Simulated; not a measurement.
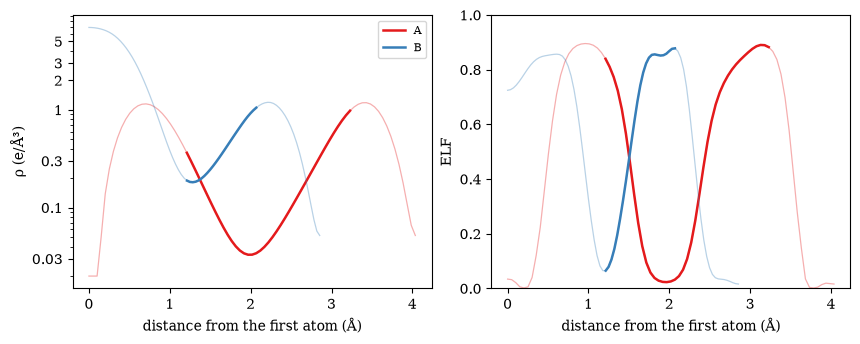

CsCaBr3. Valence charge density (pseudo) and ELF along straight lines between neighbouring atoms. Thin, pale parts lie inside the atomic spheres.

Space group Pm-3m; a cell that goes back to a database of computed crystals (as listed there, or changed since), not necessarily the ambient phase.

Level of theory: DFT PBEsol, plane waves, PAW.

Core electrons are frozen (PAW), and the valence fields are smoothed inside the atomic spheres.

```
Cs Ca Br
1.0
     5.70867    0.00000    0.00000
     0.00000    5.70867    0.00000
     0.00000    0.00000    5.70867
Cs Ca Br
1 1 3
Direct
  0.00000 0.00000 0.00000
  0.50000 0.50000 0.50000
  0.50000 0.00000 0.50000
  0.00000 0.50000 0.50000
  0.50000 0.50000 0.00000
```

> Which curve belongs to which contact (Ca–Br and Cs–Br)? The first atom named is at distance zero.

Curve A: Cs–Br (4.04 Å): ρ at the midpoint is about 0.03 e/Å³; the ELF is about 0 at the midpoint (a closed-shell, largely ionic contact). Curve B: Ca–Br (2.85 Å): the density is about 0.21 e/Å³ at the midpoint, with its minimum of 0.18 e/Å³ about 1.3 Å from Ca; the ELF is about 0.30 at the midpoint: a closed-shell, largely ionic contact.

Time and hardware: the run behind this (5 atoms in its input) needed 3 s of wall time on one thread of Arm Neoverse V2. The host was shared, and the program was a development build.
